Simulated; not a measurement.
## Geometry relaxation of Ge

- system: Ge (Cmmm, 1 atom in the cell)
- method: DFT PBEsol, scalar-relativistic, plane waves, PAW, no spin polarisation

The structure derives from a Materials Project entry.

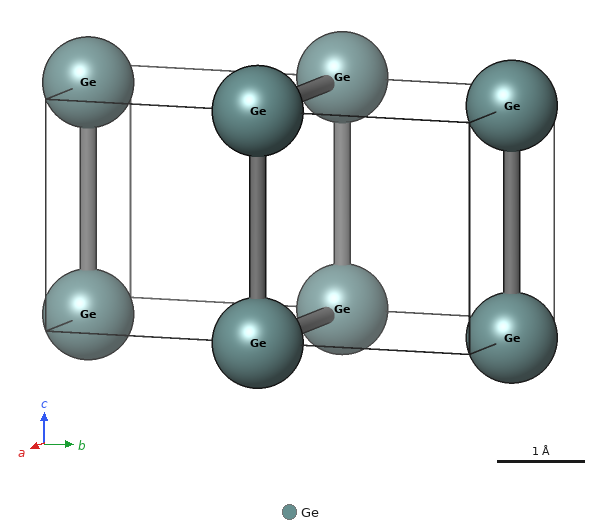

**Figure 1.** The structure as given in the input (ball-and-stick view of the cell 2 times as large as that of the calculation, set on its symmetry axes, seen slightly off an axis). An atom can appear more than once, as a periodic image.

The input:
```yaml
crystal:
  lattice:
    - [1.397149, -2.600516, 0.0]
    - [1.397149, 2.600516, 0.0]
    - [0.0, 0.0, 2.698231]
  atoms:
    - { symbol: Ge, position: [0.5, 0.5, 0.0] }
basis:
  ecutwfc: 420
kpoints:
  mp_grid: { grid: [16, 16, 16] }
hamiltonian:
  xc: pbesol
scf:
  occupations: { method: gaussian, width: 0.1 }
output:
  forces: true
  stress: true
  eigenvalues: true
  write_density: true
  write_potential: true
  elf: true
  volumetric_format: npy
relax:
  adjacent_minimum: "off"
  f_tol: 0.005
  max_steps: 80
  cell: { stress_tol: 0.05 }
```

Machine: 2 threads of Arm Neoverse N1, 24 GiB of memory available, shared host.

Launched with:
```bash
dft run input.yaml --threads 2 --pin off --max-ram 5120MiB --backend cpu --events-out ev --progress --plain --runs-dir out
```

The program's output:
```
Engine: dft, aarch64-unknown-linux-gnu
Pseudopotentials: kind: paw
Pseudopotential: Ge, paw, valence charge 14, recommended cutoff 420 eV (normal), Ge.paw
Functional definition: PBEsol
  exchange = pbesol_x
  correlation = pbesol_c
Crystal: 1 atoms, lattice volume = 19.607 Å³
Basis set: ecut = 420 eV, 397 PW (Γ), exchange–correlation on 40×40×40 points (8 copies of the dense FFT grid, shifted against one another)
Bands: 11, of which v1, the nominal top of the filled ones, is band 7 counted from 1 (6 counted from 0)
Symmetry: 8 space group operations
Space group: Cmmm (ITA 65), of the structure as read, at distance tolerance 2.7e-5 Å
k-points: 657 of 4096
Non-local potential: Ge, projectors of the file, l = 0: 2, l = 1: 2, l = 2: 3, l = 3: 1
PAW form: soft (Blöchl's): semilocal exchange-correlation on the pseudo side does not see the compensation charge
PAW frozen core: Ge, regenerated for the run's functional, and the local potential with it (the file was generated under x = pbe(κ = 0.804, μ = 0.2195149727645171), c = pbe(β = 0.06672455060314922))
PAW one-centre angular grid: Ge, 590 points (default); XC on 64 Gauss nodes
Initial density: superposition of atomic densities (neutral atoms: chi_scale 0, normalization atom), corrected by the library's trained network
Initial wavefunctions: pseudopotential atomic-orbital guess
Functional: x = pbesol(κ = 0.804, μ = 0.12345679012345678), c = pbesol(β = 0.046)
SCF iter   1: F=—  HF=-4253.297311 eV  |F-HF|=—  |Δ(HF+E_count)|=         —  Δρ=2.00e-3  dr2=4.26e-4  ethr=1.77e-3  ⟨swp⟩=5.1  Hψ=41505  notcnv=0
preconditioner: auto → none  [metal: Δε(μ)=0.005 eV  Ē_g=26.885 eV  σ=0.100 eV  W_gap=0.03  n_scr=8 (ndim 8)  ℏωp=31.4 eV  f_vac=0.000  D(μ)=0.42/eV (n_scr^D=0)  sad-step TF]
SCF iter   2: F=—  HF=-4253.296877 eV  |F-HF|=—  |Δ(HF+E_count)|=   4.34e-4  Δρ=1.02e-3  dr2=1.54e-4  ethr=3.05e-6  ⟨swp⟩=2.0  Hψ=16274  notcnv=0
SCF iter   3: F=—  HF=-4253.296873 eV  |F-HF|=—  |Δ(HF+E_count)|=   4.36e-6  Δρ=3.24e-4  dr2=1.52e-5  ethr=1.10e-6  ⟨swp⟩=1.0  Hψ=7163  notcnv=0
SCF iter   4: F=—  HF=-4253.296863 eV  |F-HF|=—  |Δ(HF+E_count)|=   9.90e-6  Δρ=3.89e-5  dr2=1.14e-7  ethr=1.09e-7  ⟨swp⟩=2.0  Hψ=11559  notcnv=0
iter 5 did not close the SCF: its close was put off for the readings that it lacked (scf_convergence_deferred on its scf_iter line)
SCF iter   5: F=-4253.296863 eV  HF=-4253.296863 eV  |F-HF|=1.18e-8  |Δ(HF+E_count)|=   7.11e-8  Δρ=8.27e-6  dr2=7.34e-9  ethr=8.17e-10  ⟨swp⟩=2.0  Hψ=11756  notcnv=0
SCF iter   6: F=-4253.296863 eV  HF=-4253.296863 eV  |F-HF|=2.58e-10  |Δ(HF+E_count)|=   4.21e-9  Δρ=7.90e-7  dr2=1.17e-10  ethr=5.25e-11  ⟨swp⟩=4.3  Hψ=33594  notcnv=0
SCF 1 converged in 6 iterations: F = -4253.296863 eV  dr2 = 1.17e-10
  greatest PAW one-centre occupation: 0.998 electrons in one spin orbital (limit 2), on the Ge atom at site 0 (counted from 0), in its partial waves of l = 2
relax step   1: F+E_penalty+E_count = -4253.29686296 eV  Δ(F+E_penalty+E_count) = +0.000e0 eV  max|allowed force component| = 0.000e0 eV/Å  Δτ_max = 0.0000 Å  P = -4.191 GPa  Ω = 19.607 Å³  (6 SCF iters, dr2 threshold 1.00e-7 eV, accepted)
Crystal: 1 atoms, lattice volume = 17.963 Å³
Basis set: ecut = 420 eV, 357 PW (Γ), exchange–correlation on 40×40×40 points (8 copies of the dense FFT grid, shifted against one another)
Initial density: handed on by an earlier stage of this run
Initial wavefunctions: those handed on with the density
iter 1 solved again at ethr=4.70e-6 eV; its pass at ethr=3.10e-3 eV (dr2=6.58e-4 eV) is discarded
SCF iter   1: F=—  HF=-4253.311219 eV  |F-HF|=—  |Δ(HF+E_count)|=         —  Δρ=2.44e-3  dr2=6.68e-4  ethr=4.70e-6  ⟨swp⟩=1.2  Hψ=57586  notcnv=0
preconditioner: auto → none  [metal: Δε(μ)=0.014 eV  Ē_g=27.425 eV  σ=0.100 eV  W_gap=0.08  n_scr=4 (ndim 8)  ℏωp=32.8 eV  f_vac=0.000  D(μ)=0.38/eV (n_scr^D=0)]
SCF iter   2: F=—  HF=-4253.311360 eV  |F-HF|=—  |Δ(HF+E_count)|=   1.40e-4  Δρ=1.23e-3  dr2=1.50e-4  ethr=4.70e-6  ⟨swp⟩=1.0  Hψ=7227  notcnv=0
SCF iter   3: F=—  HF=-4253.311428 eV  |F-HF|=—  |Δ(HF+E_count)|=   6.86e-5  Δρ=9.75e-5  dr2=1.25e-6  ethr=1.07e-6  ⟨swp⟩=2.0  Hψ=11368  notcnv=0
SCF iter   4: F=—  HF=-4253.311421 eV  |F-HF|=—  |Δ(HF+E_count)|=   7.74e-6  Δρ=3.83e-5  dr2=1.36e-7  ethr=7.14e-10  ⟨swp⟩=8.2  Hψ=56731  notcnv=0
SCF iter   5: F=-4253.311420 eV  HF=-4253.311420 eV  |F-HF|=1.92e-10  |Δ(HF+E_count)|=   4.22e-8  Δρ=5.15e-6  dr2=1.84e-9  ethr=7.14e-10  ⟨swp⟩=7.7  Hψ=40065  notcnv=0
SCF 2 converged in 5 iterations: F = -4253.311420 eV  dr2 = 1.84e-9
relax step   2: F+E_penalty+E_count = -4253.31142046 eV  Δ(F+E_penalty+E_count) = -1.456e-2 eV  max|allowed force component| = 0.000e0 eV/Å  Δτ_max = 0.0000 Å  P = +2.045 GPa  Ω = 17.963 Å³  energy of the carried Pulay correction = +3.074e-4 eV  (5 SCF iters, dr2 threshold 1.00e-7 eV, accepted)
Crystal: 1 atoms, lattice volume = 18.472 Å³
Basis set: ecut = 420 eV, 365 PW (Γ), exchange–correlation on 40×40×40 points (8 copies of the dense FFT grid, shifted against one another)
iter 1 solved again at ethr=5.38e-7 eV; its pass at ethr=3.10e-3 eV (dr2=7.53e-5 eV) is discarded
SCF iter   1: F=—  HF=-4253.314615 eV  |F-HF|=—  |Δ(HF+E_count)|=         —  Δρ=7.75e-4  dr2=7.99e-5  ethr=5.38e-7  ⟨swp⟩=2.0  Hψ=56742  notcnv=0
preconditioner: auto → none  [metal: Δε(μ)=0.005 eV  Ē_g=27.286 eV  σ=0.100 eV  W_gap=0.03  n_scr=8 (ndim 8)  ℏωp=32.3 eV  f_vac=0.000  D(μ)=0.36/eV (n_scr^D=0)]
SCF iter   2: F=—  HF=-4253.314619 eV  |F-HF|=—  |Δ(HF+E_count)|=   4.41e-6  Δρ=3.85e-4  dr2=1.63e-5  ethr=5.38e-7  ⟨swp⟩=1.0  Hψ=7227  notcnv=0
SCF iter   3: F=—  HF=-4253.314627 eV  |F-HF|=—  |Δ(HF+E_count)|=   7.54e-6  Δρ=3.13e-5  dr2=1.30e-7  ethr=1.16e-7  ⟨swp⟩=2.0  Hψ=11387  notcnv=0
SCF iter   4: F=-4253.314627 eV  HF=-4253.314627 eV  |F-HF|=4.10e-8  |Δ(HF+E_count)|=   9.25e-8  Δρ=1.64e-5  dr2=2.42e-8  ethr=7.14e-10  ⟨swp⟩=8.0  Hψ=48297  notcnv=0
SCF 3 converged in 4 iterations: F = -4253.314627 eV  dr2 = 2.42e-8
relax step   3: F+E_penalty+E_count = -4253.31462674 eV  Δ(F+E_penalty+E_count) = -3.206e-3 eV  max|allowed force component| = 0.000e0 eV/Å  Δτ_max = 0.0000 Å  P = -0.235 GPa  Ω = 18.472 Å³  energy of the carried Pulay correction = +2.075e-4 eV  (4 SCF iters, dr2 threshold 1.00e-7 eV, accepted)
Crystal: 1 atoms, lattice volume = 18.412 Å³
iter 1 solved again at ethr=2.69e-8 eV; its pass at ethr=3.10e-3 eV (dr2=3.76e-6 eV) is discarded
SCF iter   1: F=—  HF=-4253.314727 eV  |F-HF|=—  |Δ(HF+E_count)|=         —  Δρ=1.68e-4  dr2=4.94e-6  ethr=2.69e-8  ⟨swp⟩=2.0  Hψ=53191  notcnv=0
preconditioner: auto → none  [metal: Δε(μ)=0.011 eV  Ē_g=27.298 eV  σ=0.100 eV  W_gap=0.06  n_scr=8 (ndim 8)  ℏωp=32.4 eV  f_vac=0.000  D(μ)=0.37/eV (n_scr^D=0)]
SCF iter   2: F=—  HF=-4253.314718 eV  |F-HF|=—  |Δ(HF+E_count)|=   9.12e-6  Δρ=7.06e-5  dr2=7.29e-7  ethr=2.69e-8  ⟨swp⟩=1.7  Hψ=8110  notcnv=0
SCF iter   3: F=-4253.314717 eV  HF=-4253.314717 eV  |F-HF|=2.68e-8  |Δ(HF+E_count)|=   3.84e-8  Δρ=1.06e-5  dr2=1.42e-8  ethr=7.14e-10  ⟨swp⟩=5.1  Hψ=37144  notcnv=0
SCF 4 converged in 3 iterations: F = -4253.314717 eV  dr2 = 1.42e-8
relax step   4: F+E_penalty+E_count = -4253.31471746 eV  Δ(F+E_penalty+E_count) = -9.072e-5 eV  max|allowed force component| = 0.000e0 eV/Å  Δτ_max = 0.0000 Å  P = +0.017 GPa  Ω = 18.412 Å³  energy of the carried Pulay correction = +2.182e-4 eV  (3 SCF iters, dr2 threshold 1.00e-7 eV, accepted)
Basis set: ecut = 420 eV, 365 PW (Γ), exchange–correlation on 40×40×36 points (8 copies of the dense FFT grid, shifted against one another)
Initial wavefunctions: pseudopotential atomic-orbital guess (no wavefunctions were taken with the density)
iter 1 solved again at ethr=6.48e-9 eV; its pass at ethr=3.10e-3 eV (dr2=9.07e-7 eV) is discarded
SCF iter   1: F=—  HF=-4253.314473 eV  |F-HF|=—  |Δ(HF+E_count)|=         —  Δρ=4.14e-5  dr2=1.08e-7  ethr=6.48e-9  ⟨swp⟩=3.0  Hψ=58346  notcnv=0
preconditioner: auto → none  [metal: Δε(μ)=0.010 eV  Ē_g=27.299 eV  σ=0.100 eV  W_gap=0.06  n_scr=8 (ndim 8)  ℏωp=32.4 eV  f_vac=0.000  D(μ)=0.37/eV (n_scr^D=0)]
SCF iter   2: F=—  HF=-4253.314478 eV  |F-HF|=—  |Δ(HF+E_count)|=   5.28e-6  Δρ=3.34e-5  dr2=9.22e-8  ethr=7.68e-10  ⟨swp⟩=2.0  Hψ=11089  notcnv=0
SCF iter   3: F=—  HF=-4253.314478 eV  |F-HF|=—  |Δ(HF+E_count)|=   1.98e-8  Δρ=5.21e-6  dr2=1.66e-9  ethr=6.58e-10  ⟨swp⟩=2.9  Hψ=11529  notcnv=0
SCF iter   4: F=—  HF=-4253.314478 eV  |F-HF|=—  |Δ(HF+E_count)|=   2.00e-9  Δρ=1.26e-6  dr2=1.43e-10  ethr=1.19e-11  ⟨swp⟩=2.0  Hψ=11840  notcnv=0
SCF iter   5: F=-4253.314478 eV  HF=-4253.314478 eV  |F-HF|=1.82e-12  |Δ(HF+E_count)|=  7.28e-12  Δρ=3.96e-8  dr2=2.02e-13  ethr=1.00e-12  ⟨swp⟩=3.1  Hψ=27695  notcnv=0
SCF 5 converged in 5 iterations: F = -4253.314478 eV  dr2 = 2.02e-13
relax step   5: F+E_penalty+E_count = -4253.31447838 eV  Δ(F+E_penalty+E_count) = +2.391e-4 eV  max|allowed force component| = 0.000e0 eV/Å  Δτ_max = 0.0000 Å  P = +0.024 GPa  Ω = 18.412 Å³  stress off target by 4.96e-2 GPa  SCF on the basis re-selected at this cell (its energy is not comparable with the rows above)  (5 SCF iters)
```

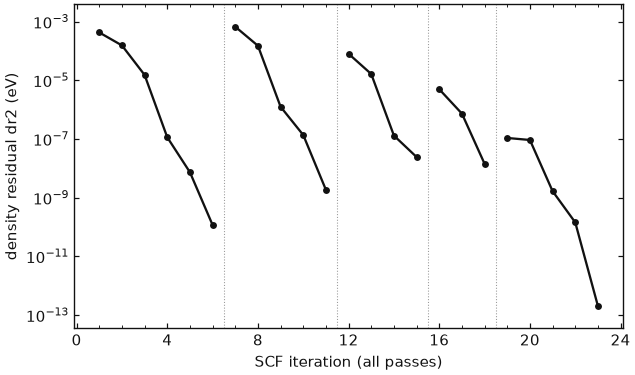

**Figure 2.** Convergence of the self-consistent field: density residual dr2 against the SCF iteration. The dotted lines part the SCF passes of the relaxation: geometry steps, rejected trials and re-solves on a re-selected basis. The 5 passes take 3 to 6 iterations each, 23 in all.

```
basis re-selected at this cell: Δ(F+E_penalty+E_count) = +2.391e-4 eV, ΔP = +0.007 GPa vs the last step (what re-selecting the basis moved, of the pressure what is left beyond the Pulay correction that the steps carried, after the strain that the cell walked since its last selection, with what the two solves' SCF thresholds leave and, on support functions, any second-order correction that the steps lacked; it is no measure of the basis error at this ecutwfc). The dense FFT grid was sized anew with the basis: this SCF ran on 20×20×18 points, the steps before it on 20×20×20, so part of this shift can come from that change (see relax.cell in the input reference). This SCF's stress stands 4.96e-2 GPa from its target on what of the cell is left free (relax.cell.stress_tol is 5.00e-2 GPa) and its largest allowed force component is 0.00e0 eV/Å (relax.f_tol is 5.00e-3 eV/Å): within both
SCF converged after 5 iterations
Free energy (F): -4253.314478 eV
Harris-Foulkes:  -4253.314478 eV  (|F-HF|=1.82e-12)
Internal energy: -4253.312627 eV  (E = F + TS)
E sigma→0 (E₀):  -4253.313553 eV
Entropy (-TS):   -0.001851 eV (-1.851 meV/atom)
Fermi energy:    11.182977 eV
--- Per-component energies (eV) ---
  E_band       = -111.371439
  E_kinetic    = 111.154216
  E_local      = -2139.251101  (includes V_loc(G=0)·N_el)
  E_nonlocal   = 417.920820
  E_hartree    = 936.398626
  E_xc         = -75.302876
  E_vxc        = -65.092148  (∫ρ·V_xc dr)
  E_paw        = -1976.757201  (= ΣΔE_a)
  E_vpaw       = -308.900834  (= ΣTr[D̂ρ^β])
  E_aug_tail   = 0.000354  (compensation charges beyond the density's cutoff)
  E_ewald      = -1528.393402
  E_core_change = 0.917936  (= ΣΔE_core)
  E_smearing   = -0.001851  (= −TS)
  E_closure    = 0.000000  (closes the sum)
  Σ components = -4253.314478   (vs F -4253.314478, Δ=0.00e0)
--- Forces (eV/Å), atoms counted from 1 ---
  atom   1  Ge    -0.00000000    -0.00000000     0.00000000
  max |Σ_I F_I| component: 2.52e-29 eV/Å
--- Stress (GPa, compression-positive) ---
        0.049566      -0.000000       0.000000
       -0.000000       0.004123      -0.000000
        0.000000      -0.000000       0.018829
  P = ⅓ Tr σ = 0.0242 GPa (0.242 kbar)
--- Band table (eV; the first three rows and the last of 657) ---
  k-point 0: bands = ["-13.5969", "-13.5099", "-13.4673", "-13.3362", "-13.3237", "-2.2221", "18.1606", "19.0432", "20.1327", "21.5615", "24.4177"]
  k-point 1: bands = ["-13.5880", "-13.5094", "-13.4669", "-13.3393", "-13.3267", "-2.1408", "16.8680", "19.1230", "20.2128", "22.8050", "24.5517"]
  k-point 2: bands = ["-13.5628", "-13.5077", "-13.4657", "-13.3482", "-13.3353", "-1.8971", "14.7346", "19.3591", "20.4499", "24.2302", "25.2452"]
  k-point 656: bands = ["-13.5309", "-13.5010", "-13.4184", "-13.3474", "-13.2550", "6.9387", "8.6131", "8.8825", "14.3227", "19.3827", "24.7285"]
--- Relaxed structure (4 steps of the walk, 4 accepted, 1 SCFs on fresh bases) ---
  F+E_penalty+E_count = -4253.31447838 eV   max|allowed force component| = 0.000e0 eV/Å   (the final SCF, on the basis selected at the relaxed cell)
  cell:  # Å, volume = 18.4118 Å³
    - [1.3826056148788097, -2.519501241232158, 0.0]
    - [1.3826056148788097, 2.519501241232158, 0.0]
    - [0.0, 0.0, 2.6427277820904123]
  atoms:
    - { symbol: Ge, position: [0.49999999999999994, 0.49999999999999994, 0.0] }
```

Trajectory as extended XYZ (Å, eV, eV/Å), 5 frames, from step=1 to step=5:
```
1
Lattice="1.3971 -2.6005 0.0000 1.3971 2.6005 0.0000 0.0000 0.0000 2.6982" Properties=species:S:1:pos:R:3:forces:R:3 step=1 energy=-4253.29686 pressure_GPa=-4.19
Ge    1.3971    0.0000    0.0000    0.0000   0.0000   0.0000
1
Lattice="1.3693 -2.4867 0.0000 1.3693 2.4867 0.0000 0.0000 0.0000 2.6376" Properties=species:S:1:pos:R:3:forces:R:3 step=2 energy=-4253.31142 pressure_GPa=2.04
Ge    1.3693    0.0000    0.0000    0.0000   0.0000   0.0000
1
Lattice="1.3817 -2.5240 0.0000 1.3817 2.5240 0.0000 0.0000 0.0000 2.6482" Properties=species:S:1:pos:R:3:forces:R:3 step=3 energy=-4253.31463 pressure_GPa=-0.23
Ge    1.3817    0.0000    0.0000    0.0000   0.0000   0.0000
1
Lattice="1.3826 -2.5195 0.0000 1.3826 2.5195 0.0000 0.0000 0.0000 2.6427" Properties=species:S:1:pos:R:3:forces:R:3 step=4 energy=-4253.31472 pressure_GPa=0.02
Ge    1.3826    0.0000    0.0000    0.0000   0.0000   0.0000
1
Lattice="1.3826 -2.5195 0.0000 1.3826 2.5195 0.0000 0.0000 0.0000 2.6427" Properties=species:S:1:pos:R:3:forces:R:3 step=5 energy=-4253.31448 pressure_GPa=0.02
Ge    1.3826    0.0000    0.0000    0.0000   0.0000   0.0000
```

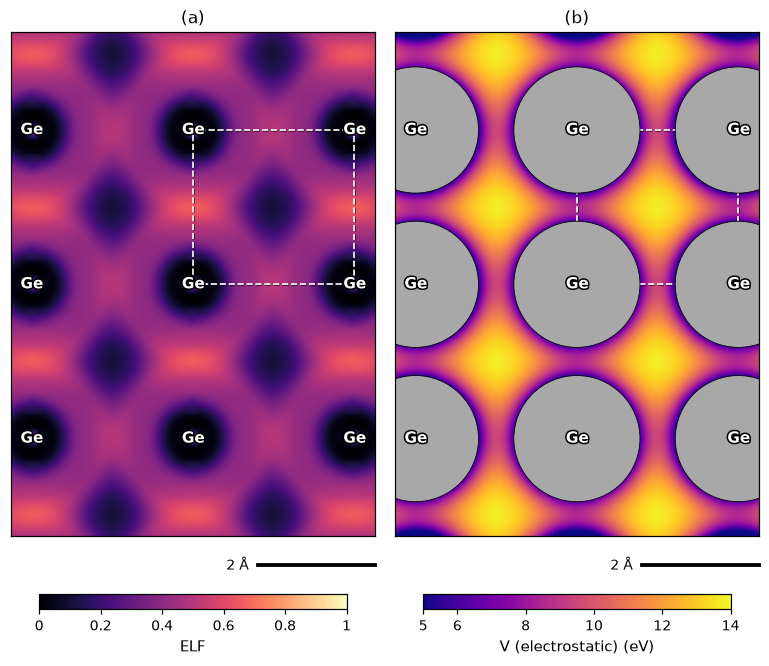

**Figure 3.** (a) ELF; (b) electrostatic potential energy of an electron on the (010) plane of the conventional cell. Grey discs, where drawn, cover atomic cores. Ge–Ge (2.64 Å): the ELF peaks at about 0.65 between the atoms. Ge–Ge (2.77 Å): the ELF is about 0.50 at the midpoint, as expected for nearly free electrons, as in a simple metal. Outside the cores the potential energy rises away from the atoms and is highest about 1.9 Å from the nearest atoms; outside the discs it spans about 8 eV, and its zero is arbitrary. In a PAW calculation such maps are meaningful between the atoms, not at the nuclei.

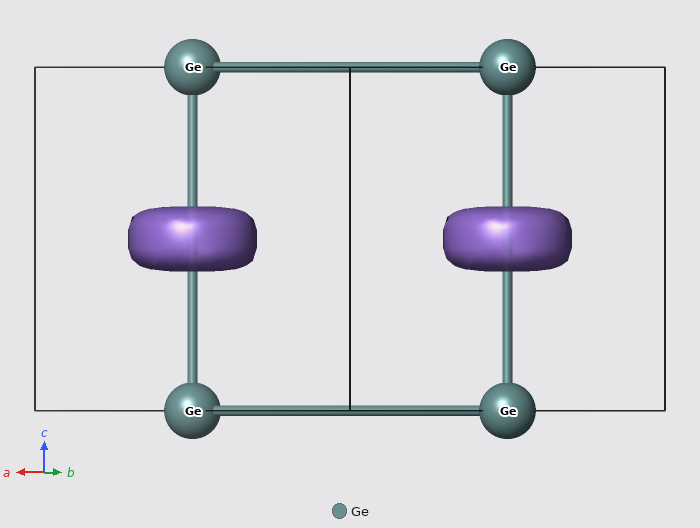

**Figure 4.** Isosurface of the electron localisation function at 0.55 (purple), seen along [110]. Only the valence region is drawn (cores and ρ < 0.01 e/Å³ removed). Sticks mark near contacts. The outline is the cell set on symmetry axes. The ELF exceeds this value in two regions between bonded Ge–Ge atoms (shared pairs), counted in one cell of 2 atoms. Along the contacts the grid gives the following. Ge–Ge (2.64 Å): the ELF peaks at about 0.65 between the atoms. Ge–Ge (2.77 Å): the ELF is about 0.50 at the midpoint, which marks nearly free electrons, as in a simple metal.

Summary:

- outcome: converged
- space group (tolerance 0.01 Å): Cmmm (65)
- electrons treated: 14
- free energy: −4253.3145 eV
- Fermi energy: 11.183 eV
- gap on the k-point mesh: none (metallic)
- pressure: 0.02 GPa
- final volume: 18.41 Å³
- largest force (length of the vector) at the end: under 0.001 eV/Å
- final cell: a = 2.874 Å, b = 2.874 Å, c = 2.643 Å, α = 90.00°, β = 90.00°, γ = 122.49°
- wall time: 40 s (CPU time 80 s)
- peak memory: 0.45 GiB
